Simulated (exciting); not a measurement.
# MgTe (Fm-3m) in exciting: further runs

One crystal, MgTe, is run at these levels: PBE; tasks: Wannier functions, TDDFT spectrum.

Program: exciting sodium. These are calculated values, not measurements. Logs are shortened: lines on timing, memory, paths and dates and some standing lists are left out, and cuts for length are marked.

**1. The crystal as given**

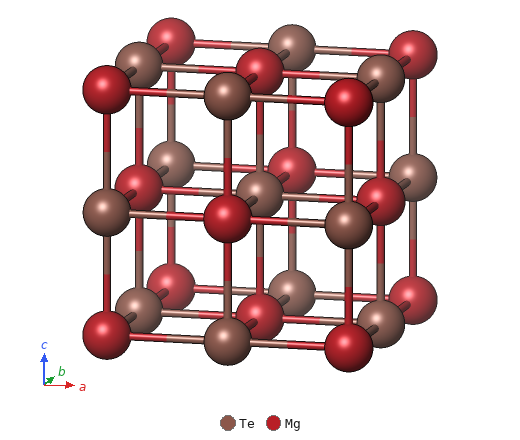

The structure, seen slightly off an axis (tellurium brown, magnesium red).

The cell comes from a database or a generator and needn't be the stable form of this composition.

**2. Wannier functions, PBE**

input.xml reads:

```xml
<input>
  <title>MgTe</title>
  <structure speciespath="./" tshift="false">
    <crystal scale="1">
      <basevect>0.000000000000 5.617012899947 5.617012899947</basevect>
      <basevect>5.617012899947 0.000000000000 5.617012899947</basevect>
      <basevect>5.617012899947 5.617012899947 0.000000000000</basevect>
    </crystal>
    <species speciesfile="Te.xml" rmt="2.3">
      <atom coord="0.500000000000 0.500000000000 0.500000000000"/>
    </species>
    <species speciesfile="Mg.xml" rmt="2">
      <atom coord="0.000000000000 0.000000000000 0.000000000000"/>
    </species>
  </structure>
  <groundstate do="fromscratch" ngridk="5 5 5" rgkmax="6.3" gmaxvr="14" lmaxapw="10" lmaxmat="10" lmaxvr="8" xctype="GGA_PBE" stype="Gaussian" swidth="0.00018375" nempty="10" ValenceRelativity="iora*" epsengy="1e-05" epspot="1e-05" maxscl="60" outputlevel="normal"/>
  <properties>
    <wannier do="fromscratch">
      <group fst="11" lst="13" method="opfmax"/>
    </wannier>
  </properties>
</input>
```

Potentials or basis: all-electron LAPW+lo, shipped species files, valence relativity iora*.

Started as:

```
OMP_NUM_THREADS=1 exciting_smp
```

INFO.OUT:

```text
================================================================================
EXCITING SODIUM started
[... 10 lines left out ...]

 Lattice vectors (cartesian) :
      0.0000000000      5.6170128999      5.6170128999
      5.6170128999      0.0000000000      5.6170128999
      5.6170128999      5.6170128999      0.0000000000

 Reciprocal lattice vectors (cartesian) :
     -0.5592995262      0.5592995262      0.5592995262
      0.5592995262     -0.5592995262      0.5592995262
      0.5592995262      0.5592995262     -0.5592995262

 Unit cell volume                           :     354.4428822449
 Brillouin zone volume                      :       0.6998312729

 Species :    1 (Te)
     parameters loaded from                 :    Te.xml
     name                                   :    tellurium
     nuclear charge                         :     -52.00000000
     electronic charge                      :      52.00000000
     atomic mass                            :  232600.57070000
     muffin-tin radius                      :       2.30000000
     # of radial points in muffin-tin       :     400

     atomic positions (lattice) :
       1 :   0.50000000  0.50000000  0.50000000

 Species :    2 (Mg)
     parameters loaded from                 :    Mg.xml
     name                                   :    magnesium
     nuclear charge                         :     -12.00000000
     electronic charge                      :      12.00000000
     atomic mass                            :   44305.30463000
     muffin-tin radius                      :       2.00000000
     # of radial points in muffin-tin       :     300

     atomic positions (lattice) :
       1 :   0.00000000  0.00000000  0.00000000

 Total number of atoms per unit cell        :       2

 Spin treatment                             :    spin-unpolarised

 Number of Bravais lattice symmetries       :      48
 Number of crystal symmetries               :      48

 k-point grid                               :       5    5    5
 Total number of k-points                   :      10
 k-point set is reduced with crystal symmetries

 R^MT_min * |G+k|_max (rgkmax)              :       6.30000000
 Species with R^MT_min                      :       2 (Mg)
 Maximum |G+k| for APW functions            :       3.15000000
 Maximum |G| for potential and density      :      14.00000000

 G-vector grid sizes                        :      36    36    36
 Total number of G-vectors                  :   16361

 Maximum angular momentum used for
     APW functions                          :      10
     computing H and O matrix elements      :      10
     potential and density                  :       8
     inner part of muffin-tin               :       2

 Total nuclear charge                       :     -64.00000000
 Total electronic charge                    :      64.00000000
 Total core charge                          :      38.00000000
 Total valence charge                       :      26.00000000

 Number of empty states                     :      10
 Total number of valence states             :      24

 Maximum Hamiltonian size                   :     216
 Maximum number of plane-waves              :     194
 Total number of local-orbitals             :      22

 Exchange-correlation type                  :      20
     Perdew-Burke-Ernzerhof, Phys. Rev. Lett. 77, 3865 (1996)
     Generalised gradient approximation (GGA)

 Smearing scheme                            :    Gaussian
 Smearing width                             :       0.00018375

 Using multisecant Broyden potential mixing
[... 16 lines left out ...]
+ SCF iteration number :    1                                                  +
++++++++++++++++++++++++++++++++++++++++++++++++++++++++++++++++++++++++++++++++
 Total energy                               :     -6999.95241092
 _______________________________________________________________
 Fermi energy                               :         0.18790079
 Kinetic energy                             :      7386.95547267
 Coulomb energy                             :    -14194.18310862
 Exchange energy                            :      -189.45751664
 Correlation energy                         :        -3.26725834

 DOS at Fermi energy (states/Ha/cell)       :         0.00000000

 Electron charges :
     core                                   :        38.00000000
     core leakage                           :         0.00213698
     valence                                :        26.00000000
     interstitial                           :         4.57567909
     charge in muffin-tin spheres :
                  atom     1    Te          :        49.22478602
                  atom     2    Mg          :        10.19953489
     total charge in muffin-tins            :        59.42432091
     total charge                           :        64.00000000

 Estimated fundamental gap                  :         0.04797614
        valence-band maximum at    1      0.0000  0.0000  0.0000
     conduction-band minimum at    8      0.4000  0.4000  0.0000

++++++++++++++++++++++++++++++++++++++++++++++++++++++++++++++++++++++++++++++++
+ SCF iteration number :    2                                                  +
++++++++++++++++++++++++++++++++++++++++++++++++++++++++++++++++++++++++++++++++
 Total energy                               :     -6998.17471340
 _______________________________________________________________
 Fermi energy                               :         0.18835690
 Kinetic energy                             :      7388.08036604
 Coulomb energy                             :    -14193.56290527
 Exchange energy                            :      -189.42475708
 Correlation energy                         :        -3.26741709

 DOS at Fermi energy (states/Ha/cell)       :         0.00000000

 Electron charges :
     core                                   :        38.00000000
     core leakage                           :         0.00214902
     valence                                :        26.00000000
     interstitial                           :         4.61567051
     charge in muffin-tin spheres :
                  atom     1    Te          :        49.17075238
                  atom     2    Mg          :        10.21357711
     total charge in muffin-tins            :        59.38432949
     total charge                           :        64.00000000

 Estimated fundamental gap                  :         0.04018016
        valence-band maximum at    1      0.0000  0.0000  0.0000
     conduction-band minimum at    8      0.4000  0.4000  0.0000

 RMS change in effective potential (target) :  0.319438      ( 0.100000E-04)
 Absolute change in total energy   (target) :   1.77770      ( 0.100000E-04)
 Charge distance                   (target) :  0.189974E-02  ( 0.100000E-04)

++++++++++++++++++++++++++++++++++++++++++++++++++++++++++++++++++++++++++++++++
+ SCF iteration number :    3                                                  +
++++++++++++++++++++++++++++++++++++++++++++++++++++++++++++++++++++++++++++++++
 Total energy                               :     -6997.40983720
 _______________________________________________________________
 Fermi energy                               :         0.18807738
 Kinetic energy                             :      7388.56336021
 Coulomb energy                             :    -14193.29559419
 Exchange energy                            :      -189.41004087
 Correlation energy                         :        -3.26756234
[... 419 lines left out ...]
 Electron charges :
     core                                   :        38.00000000
     core leakage                           :         0.00213799
     valence                                :        26.00000000
     interstitial                           :         4.65784596
     charge in muffin-tin spheres :
                  atom     1    Te          :        49.10678660
                  atom     2    Mg          :        10.23536744
     total charge in muffin-tins            :        59.34215404
     total charge                           :        64.00000000

 Estimated fundamental gap                  :         0.02989068
        valence-band maximum at    1      0.0000  0.0000  0.0000
     conduction-band minimum at    8      0.4000  0.4000  0.0000

 RMS change in effective potential (target) :  0.457566E-07  ( 0.100000E-04)
 Absolute change in total energy   (target) :  0.245107E-05  ( 0.100000E-04)
 Charge distance                   (target) :  0.115792E-08  ( 0.100000E-04)

++++++++++++++++++++++++++++++++++++++++++++++++++++++++++++++++++++++++++++++++
+ SCF iteration number :   17                                                  +
++++++++++++++++++++++++++++++++++++++++++++++++++++++++++++++++++++++++++++++++
 Total energy                               :     -6997.28909909
 _______________________________________________________________
 Fermi energy                               :         0.18497699
 Kinetic energy                             :      7388.48002619
 Coulomb energy                             :    -14193.09784515
 Exchange energy                            :      -189.40359823
 Correlation energy                         :        -3.26768190

 DOS at Fermi energy (states/Ha/cell)       :         0.00000000

 Electron charges :
     core                                   :        38.00000000
     core leakage                           :         0.00213799
     valence                                :        26.00000000
     interstitial                           :         4.65784592
     charge in muffin-tin spheres :
                  atom     1    Te          :        49.10678665
                  atom     2    Mg          :        10.23536743
     total charge in muffin-tins            :        59.34215408
     total charge                           :        64.00000000

 Estimated fundamental gap                  :         0.02989069
        valence-band maximum at    1      0.0000  0.0000  0.0000
     conduction-band minimum at    8      0.4000  0.4000  0.0000

 RMS change in effective potential (target) :  0.148613E-07  ( 0.100000E-04)
 Absolute change in total energy   (target) :  0.102030E-05  ( 0.100000E-04)
 Charge distance                   (target) :  0.226513E-08  ( 0.100000E-04)

++++++++++++++++++++++++++++++++++++++++++++++++++++++++++++++++++++++++++++++++
| Convergency criteria checked for the last 2 iterations                       +
| Convergence targets achieved. Performing final SCF iteration                 +
++++++++++++++++++++++++++++++++++++++++++++++++++++++++++++++++++++++++++++++++
 Total energy                               :     -6997.28909821
 _______________________________________________________________
 Fermi energy                               :         0.18497699
 Kinetic energy                             :      7388.48002677
 Coulomb energy                             :    -14193.09784488
 Exchange energy                            :      -189.40359821
 Correlation energy                         :        -3.26768190

 DOS at Fermi energy (states/Ha/cell)       :         0.00000000

 Electron charges :
     core                                   :        38.00000000
     core leakage                           :         0.00213799
     valence                                :        26.00000000
     interstitial                           :         4.65784594
     charge in muffin-tin spheres :
                  atom     1    Te          :        49.10678662
                  atom     2    Mg          :        10.23536744
     total charge in muffin-tins            :        59.34215406
     total charge                           :        64.00000000

 Estimated fundamental gap                  :         0.02989069
        valence-band maximum at    1      0.0000  0.0000  0.0000
     conduction-band minimum at    8      0.4000  0.4000  0.0000

++++++++++++++++++++++++++++++++++++++++++++++++++++++++++++++++++++++++++++++++
[... 12 lines left out ...]
| EXCITING SODIUM stopped                                                      =
================================================================================
```

It took 35 s on 1 thread of Arm Neoverse V1, shared host; peak memory 0.2 GiB.

Results:

- Band gap on the k mesh: 0.81 eV, indirect (least direct gap 2.20 eV)
- All electrons inside the program's atomic spheres: Te 49.11; Mg 10.24 (radii Te 2.3, Mg 2.0 bohr)
- Total Wannier spread: 8.97 Å² over 3 functions

Wannier centres (Å) and spreads (Å²):
| function | x | y | z | spread |
| --- | --- | --- | --- | --- |
| 1 | 2.972 | 2.972 | 2.972 | 2.990 |
| 2 | 2.972 | 2.972 | 2.972 | 2.990 |
| 3 | 2.972 | 2.972 | 2.972 | 2.990 |

Caveat: spin-orbit coupling is left out, which moves the levels of the heavy elements; an odd mesh through Γ misses points on the zone boundary, where band edges often lie.

(Continued in part 2 of 2.)
